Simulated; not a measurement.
System: TaN, space group Fm-3m (No. 225).

Structure:
```
CELL_PARAMETERS angstrom
2.19827 2.19827 0.00000
-2.19827 2.19827 0.00000
0.00000 0.00000 4.39653
ATOMIC_POSITIONS crystal
Ta 0.50000 0.50000 0.00000
Ta 0.00000 0.00000 0.50000
N 0.00000 0.00000 0.00000
N 0.50000 0.50000 0.50000
```

One of the inputs:
```
crystal:
  lattice:
    - [2.1982663156, 2.1982663156, 0.0]
    - [-2.1982663156, 2.1982663156, 0.0]
    - [0.0, 0.0, 4.3965326312]
  atoms:
    - { symbol: Ta, position: [0.5, 0.5, 0.0] }
    - { symbol: Ta, position: [0.0, 0.0, 0.5] }
    - { symbol: "N", position: [0.0, 0.0, 0.0] }
    - { symbol: "N", position: [0.5, 0.5, 0.5] }
basis:
  ecutwfc: 500
kpoints:
  mp_grid: { grid: [16, 16, 12] }
hamiltonian:
  xc: r2scan
scf:
  occupations: { method: gaussian, width: 0.1 }
output:
  forces: true
  stress: true
  eigenvalues: true
```

Run as:
```bash
dft run input.yaml --threads 1 --pin off --max-ram 2560MiB --backend cpu --events-out ev --progress --plain --runs-dir out
```

How it was computed, with an electronic-structure code: energy, stress and cell of a relaxed crystal along a series of strains, atoms and what the cell freedom names relaxed within the symmetry; stress is positive in compression; plane waves with PAW datasets, Γ-centred k mesh; energies extrapolated to zero smearing. Level: r2SCAN, no spin polarisation.

```
       setting                          value
   wave cutoff                         500 eV
        k mesh                       16×16×12
   occupations                       Gaussian
smearing width                         0.1 eV
   strain kind                      isotropic
  cell freedom  cell held, all vectors scaled
```

The stress yy equals the stress xx.

Describe the result: the energy change, stress zz, volume change and stress xx against strain. The strain takes the values −4.5, −3.0, −1.5, 0.0, 1.5, 3.0, 4.5 %.

The energy rises on both sides of the starting structure, which is therefore a minimum along this path. The energy change is 248 meV/atom at strain −4.5 % and 183 meV/atom at 4.5 %; the lowest computed point is at strain 0.0 % (0 meV/atom), and no other minimum shows. The stress zz falls from 66 GPa at strain −4.5 % to −35 GPa at 4.5 %, and changes sign near 0.0 %. The volume change rises from −12.90 % at strain −4.5 % to 14.12 % at 4.5 %.

```csv
strain (%),energy change (meV/atom),stress zz (GPa),volume change (%),stress xx (GPa)
-4.5,248,66,-12.90,65
-3.0,104,39,-8.73,39
-1.5,25,18,-4.43,18
0.0,0,0,0.00,0
1.5,23,-14,4.57,-14
3.0,86,-26,9.27,-26
4.5,183,-35,14.12,-35
```

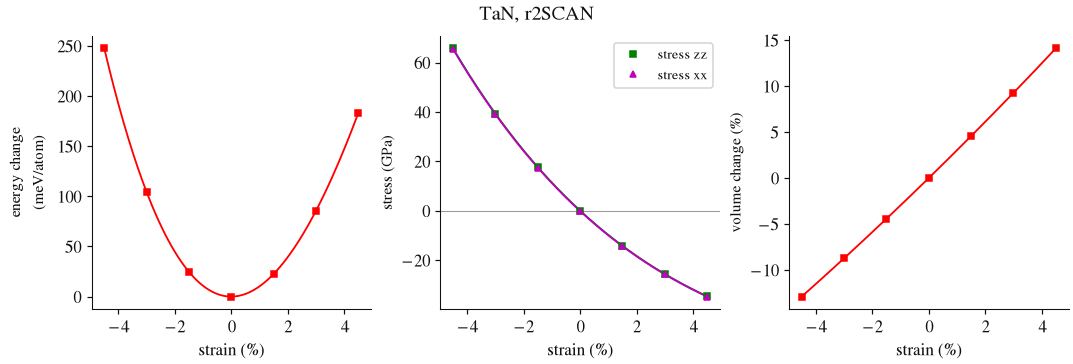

Limits of the calculation: far from the equilibrium volume; given cell holds a small stress on this mesh.

Time and hardware: 7 timed runs behind this (r2SCAN single point; inputs of 4 atoms) needed 17 to 23 s of wall time each (median 21 s), on one thread of Intel Xeon 6975P-C (Granite Rapids). The hosts were shared, so the times are rough. The program was a development build.
